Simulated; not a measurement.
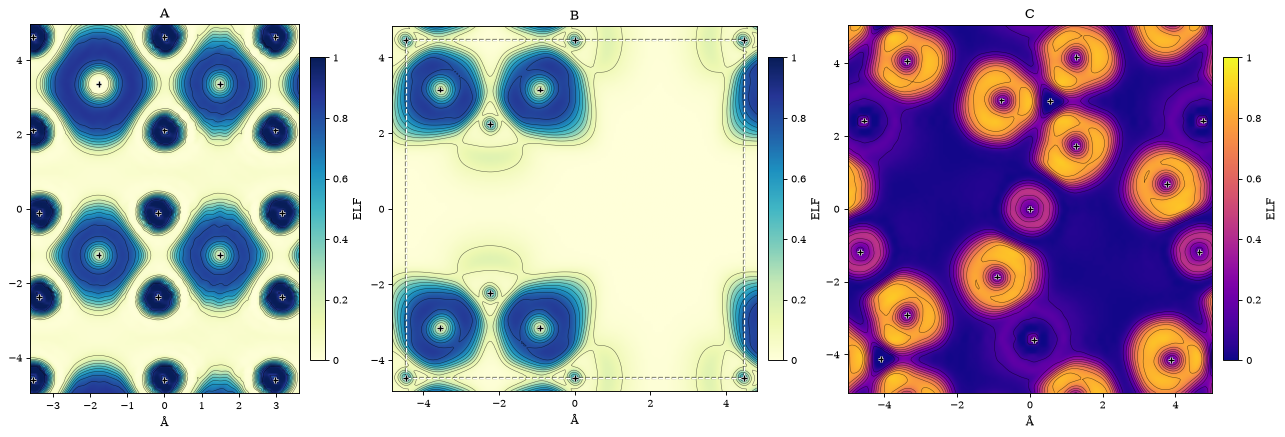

The electron localisation function of 3 systems, each on a plane through atoms (crosses mark nuclei in the plane).

Computed with DFT, r2SCAN, plane-wave PAW, default files, scalar-relativistic.

System 1: MgGaBO$_{4}$, the (010) plane of the conventional cell. Space group Pnma; a structure from a database of computed crystals, not necessarily the ambient phase; computed pressure about −7 GPa in this cell.

```cif
data_structure
_symmetry_space_group_name_H-M 'P 1'
_symmetry_Int_Tables_number 1
_cell_length_a 9.3156
_cell_length_b 3.1136
_cell_length_c 9.4003
_cell_angle_alpha 90.000
_cell_angle_beta 90.000
_cell_angle_gamma 90.000
_cell_volume 272.66
loop_
_atom_site_label
_atom_site_type_symbol
_atom_site_fract_x
_atom_site_fract_y
_atom_site_fract_z
_atom_site_occupancy
Mg1 Mg 0.60393 0.25000 0.81265 1
Mg2 Mg 0.39607 0.75000 0.18735 1
Mg3 Mg 0.89607 0.75000 0.31265 1
Mg4 Mg 0.10393 0.25000 0.68735 1
Ga1 Ga 0.61542 0.25000 0.42980 1
Ga2 Ga 0.38458 0.75000 0.57020 1
Ga3 Ga 0.88458 0.75000 0.92980 1
Ga4 Ga 0.11542 0.25000 0.07020 1
B1 B 0.66371 0.25000 0.12706 1
B2 B 0.33629 0.75000 0.87294 1
B3 B 0.83629 0.75000 0.62706 1
B4 B 0.16371 0.25000 0.37294 1
O1 O 0.00802 0.25000 0.88559 1
O2 O 0.99198 0.75000 0.11441 1
O3 O 0.49198 0.75000 0.38559 1
O4 O 0.50802 0.25000 0.61441 1
O5 O 0.52001 0.25000 0.12924 1
O6 O 0.47999 0.75000 0.87076 1
O7 O 0.97999 0.75000 0.62924 1
O8 O 0.02001 0.25000 0.37076 1
O9 O 0.74084 0.25000 0.99688 1
O10 O 0.25916 0.75000 0.00312 1
O11 O 0.75916 0.75000 0.49688 1
O12 O 0.24084 0.25000 0.50312 1
O13 O 0.74159 0.25000 0.25600 1
O14 O 0.25841 0.75000 0.74400 1
O15 O 0.75841 0.75000 0.75600 1
O16 O 0.24159 0.25000 0.24400 1
```

System 2: Li$_{16}$SO$_{7}$ (cell with a defect), the (101̄) plane of the calculation cell. Computed pressure about 7 GPa in this cell.

```yaml
crystal:
  lattice:
    - [0.00000, 4.61000, 4.61000]
    - [4.61000, 0.00000, 4.61000]
    - [4.61000, 4.61000, 0.00000]
  atoms:
    - { symbol: Li, position: [0.13568, 0.13568, 0.13568] }
    - { symbol: Li, position: [0.13568, 0.13568, 0.59297] }
    - { symbol: Li, position: [0.13568, 0.59297, 0.13568] }
    - { symbol: Li, position: [0.13280, 0.62240, 0.62240] }
    - { symbol: Li, position: [0.59297, 0.13568, 0.13568] }
    - { symbol: Li, position: [0.62240, 0.13280, 0.62240] }
    - { symbol: Li, position: [0.62240, 0.62240, 0.13280] }
    - { symbol: Li, position: [0.62240, 0.62240, 0.62240] }
    - { symbol: Li, position: [0.37760, 0.37760, 0.37760] }
    - { symbol: Li, position: [0.37760, 0.37760, 0.86720] }
    - { symbol: Li, position: [0.37760, 0.86720, 0.37760] }
    - { symbol: Li, position: [0.40703, 0.86432, 0.86432] }
    - { symbol: Li, position: [0.86720, 0.37760, 0.37760] }
    - { symbol: Li, position: [0.86432, 0.40703, 0.86432] }
    - { symbol: Li, position: [0.86432, 0.86432, 0.40703] }
    - { symbol: Li, position: [0.86432, 0.86432, 0.86432] }
    - { symbol: S, position: [0.00000, 0.00000, 0.00000] }
    - { symbol: O, position: [0.00000, 0.00000, 0.50000] }
    - { symbol: O, position: [0.00000, 0.50000, 0.00000] }
    - { symbol: O, position: [0.00000, 0.50000, 0.50000] }
    - { symbol: O, position: [0.50000, 0.00000, 0.00000] }
    - { symbol: O, position: [0.50000, 0.00000, 0.50000] }
    - { symbol: O, position: [0.50000, 0.50000, 0.00000] }
    - { symbol: O, position: [0.50000, 0.50000, 0.50000] }
```

System 3: SiO$_{2}$, the (001) plane of the conventional cell. Space group Im-3m; a structure from a database of computed crystals, not necessarily the ambient phase.

```yaml
crystal:
  lattice:
    - [8.93924, 0.00000, 0.00000]
    - [0.00000, 8.93924, 0.00000]
    - [0.00000, 0.00000, 8.93924]
  atoms:
    - { symbol: Si, position: [0.25000, 0.50000, 0.00000] }
    - { symbol: Si, position: [0.75000, 0.00000, 0.50000] }
    - { symbol: Si, position: [0.25000, 0.00000, 0.50000] }
    - { symbol: Si, position: [0.75000, 0.50000, 0.00000] }
    - { symbol: Si, position: [0.50000, 0.00000, 0.25000] }
    - { symbol: Si, position: [0.00000, 0.50000, 0.75000] }
    - { symbol: Si, position: [0.00000, 0.50000, 0.25000] }
    - { symbol: Si, position: [0.50000, 0.00000, 0.75000] }
    - { symbol: Si, position: [0.50000, 0.25000, 0.00000] }
    - { symbol: Si, position: [0.00000, 0.75000, 0.50000] }
    - { symbol: Si, position: [0.00000, 0.25000, 0.50000] }
    - { symbol: Si, position: [0.50000, 0.75000, 0.00000] }
    - { symbol: O, position: [0.64748, 0.00000, 0.35252] }
    - { symbol: O, position: [0.14748, 0.50000, 0.85252] }
    - { symbol: O, position: [0.14748, 0.14748, 0.50000] }
    - { symbol: O, position: [0.64748, 0.64748, 0.00000] }
    - { symbol: O, position: [0.64748, 0.35252, 0.00000] }
    - { symbol: O, position: [0.14748, 0.85252, 0.50000] }
    - { symbol: O, position: [0.35252, 0.00000, 0.35252] }
    - { symbol: O, position: [0.85252, 0.50000, 0.85252] }
    - { symbol: O, position: [0.14748, 0.50000, 0.14748] }
    - { symbol: O, position: [0.64748, 0.00000, 0.64748] }
    - { symbol: O, position: [0.00000, 0.64748, 0.35252] }
    - { symbol: O, position: [0.50000, 0.14748, 0.85252] }
    - { symbol: O, position: [0.00000, 0.35252, 0.35252] }
    - { symbol: O, position: [0.50000, 0.85252, 0.85252] }
    - { symbol: O, position: [0.35252, 0.64748, 0.00000] }
    - { symbol: O, position: [0.85252, 0.14748, 0.50000] }
    - { symbol: O, position: [0.00000, 0.35252, 0.64748] }
    - { symbol: O, position: [0.50000, 0.85252, 0.14748] }
    - { symbol: O, position: [0.50000, 0.14748, 0.14748] }
    - { symbol: O, position: [0.00000, 0.64748, 0.64748] }
    - { symbol: O, position: [0.35252, 0.35252, 0.00000] }
    - { symbol: O, position: [0.85252, 0.85252, 0.50000] }
    - { symbol: O, position: [0.35252, 0.00000, 0.64748] }
    - { symbol: O, position: [0.85252, 0.50000, 0.14748] }
```

### Match each panel to its system.

Panel A is system 2, Li$_{16}$SO$_{7}$: the plane holds Li, S and O. Li–O (1.95 Å): the ELF peaks at about 0.85 in the valence shell of O, 0.6 Å from its nucleus, and falls to about 0.05 next to Li; an ionic contact with no shared pair. Panel B is system 3, SiO$_{2}$: the plane holds Si and O. Si–O (1.61 Å): the ELF peaks at about 0.85 between the atoms, as expected for a polar covalent bond. Panel C is system 1, MgGaBO$_{4}$: the plane holds Mg, Ga, B and O. B–O (1.34 Å): the ELF peaks at about 0.85 between the atoms (a shared but strongly polarised pair).

Run times: 3 timed runs behind this (inputs of 18 to 28 atoms) took 29 s to 2.2 min of wall time each, on one thread of Arm Neoverse V1 or Intel Xeon Platinum 8488C (Sapphire Rapids), where recorded. Launch command: `dft run input.yaml --threads 1 --pin off --max-ram 2560MiB --backend cpu --events-out ev --progress --plain --runs-dir out`. Some hosts were shared with other jobs. The program was a development build.
